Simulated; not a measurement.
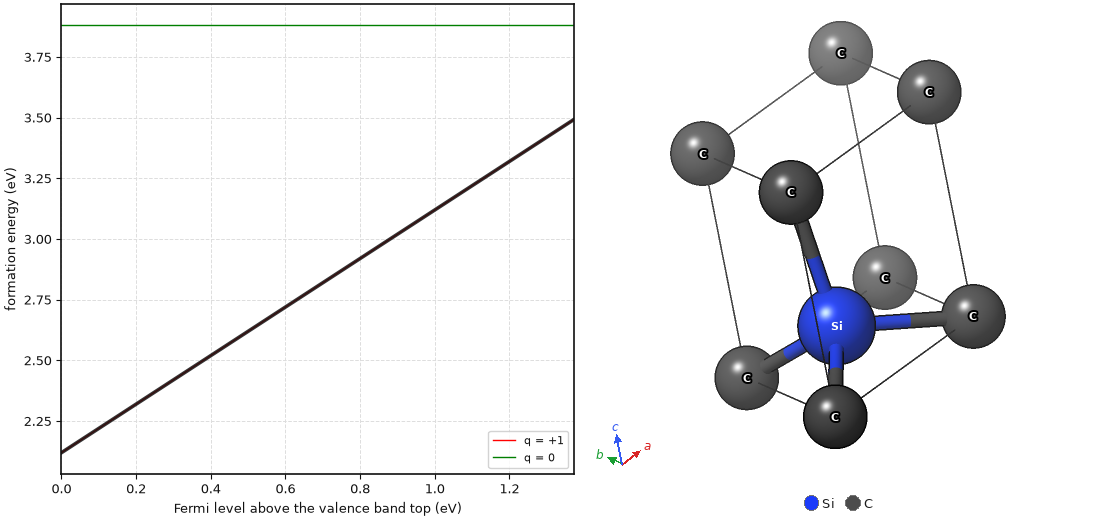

Caption: Formation energy of each charge state against the Fermi level for interstitial (added Li) in SiC. The thick line follows the lowest charge state; the axis spans the host's computed gap. The cell is drawn beside the plot.

Charge +1 is the lowest at every Fermi level in the gap, so no transition level lies inside it. The lowest state is +1 at the valence band top, +1 at mid-gap and +1 at the conduction band bottom, 1.37 eV higher. With the Fermi level at mid-gap the formation energy is 2.8 eV against the elements' standard states.

Computed with an electronic-structure code: charge states of a point defect in a periodic supercell, each relaxed, energies over the elements' standard states with the Fermi level at the host's valence band top, point-charge and potential alignment terms added, no band filling term, levels over that top; plane waves with PAW datasets; energies extrapolated to zero smearing. Level: PBE, allowed.

- host atoms in supercell: 16
- wave cutoff: 420 eV
- k mesh: 4×4×4
- occupations: Gaussian
- smearing width: 0.01 eV
- k shift: (0, 0, 0) (mesh steps)
- start displacement: 0 Å
- defect kind: interstitial
- added element: Li
- defect place: (0.5, 0.5, 0.5) (fraction of the host cell vector)
- host gap: 1.373 eV
- static dielectric xx yy zz: (10.39, 10.39, 10.39)

Cell as given: a = 3.097 Å, b = 3.097 Å, c = 3.097 Å, α = 60.00°, β = 60.00°, γ = 60.00°; 2 atoms.

Caveats: charged cell in a neutralising background; coarse k mesh; narrow smearing for a metal; potential alignment in doubt; small supercell; starting moments lost; symmetry that the supercell leaves at the site kept.

Input of one of the runs behind the figure:
```
crystal:
  lattice:
    - [0.0, 4.3797259441, -4.3797259441]
    - [4.3797259441, 4.3797259441, 0.0]
    - [4.3797259441, 0.0, -4.3797259441]
  atoms:
    - { symbol: Si, position: [0.3758295994, 0.3758295994, 0.3758295994] }
    - { symbol: Si, position: [0.3758295994, 0.8725112017, 0.3758295994] }
    - { symbol: Si, position: [0.8725112017, 0.3758295994, 0.3758295994] }
    - { symbol: Si, position: [0.8817417096, 0.8817417096, 0.3547748712] }
    - { symbol: Si, position: [0.3758295994, 0.3758295994, 0.8725112017] }
    - { symbol: Si, position: [0.3547748712, 0.8817417096, 0.8817417096] }
    - { symbol: Si, position: [0.8817417096, 0.3547748712, 0.8817417096] }
    - { symbol: Si, position: [0.8817417096, 0.8817417096, 0.8817417096] }
    - { symbol: C, position: [0.5019620369, 0.5019620369, -0.0019620369] }
    - { symbol: C, position: [0.5019620369, -0.0019620369, -0.0019620369] }
    - { symbol: C, position: [0.9980379631, 0.5019620369, -0.0019620369] }
    - { symbol: C, position: [1.0, 0.0, 0.0] }
    - { symbol: C, position: [0.5, 0.5, 0.5] }
    - { symbol: C, position: [0.5019620369, -0.0019620369, 0.5019620369] }
    - { symbol: C, position: [0.9980379631, 0.5019620369, 0.5019620369] }
    - { symbol: C, position: [0.9980379631, -0.0019620369, 0.5019620369] }
    - { symbol: Li, position: [0.75, 0.75, 0.75] }
  host:
    lattice:
      - [0.0, 2.189862972, 2.189862972]
      - [2.189862972, 0.0, 2.189862972]
      - [2.189862972, 2.189862972, 0.0]
    atoms:
      - { symbol: Si, position: [0.25, 0.25, 0.25] }
      - { symbol: C, position: [0.0, 0.0, 0.0] }
total_charge: 1
basis:
  ecutwfc: 420
  xc_grid: 2
kpoints:
  mp_grid: { grid: [4, 4, 4], shift: [0.0, 0.0, 0.0] }
hamiltonian:
  xc: pbe
scf:
  occupations: { method: gaussian, width: 0.01 }
output:
  forces: true
  stress: false
  eigenvalues: true
  charged_corrections:
    defect_position: [0.75, 0.75, 0.75]
    epsilon: [[10.3878, 0.0, 0.0], [0.0, 10.3878, 0.0], [0.0, 0.0, 10.3878]]
relax:
  adjacent_minimum: "off"
  f_tol: 0.025
  max_steps: 45
```

Launched with:
```bash
dft run input.yaml --threads 4 --pin off --max-ram 8192MiB --backend cpu --events-out ev --progress --plain --runs-dir out
```

Wall times: PBE single point (16 atoms), 1 s; PBE relaxation (2 runs, 17 atoms), 2.8 to 8.4 s each. They ran on 4 threads of Intel Xeon 6975P-C (Granite Rapids). The times give a sense of scale, and aren't a controlled comparison. The machines were shared with other jobs. The program was a development build.
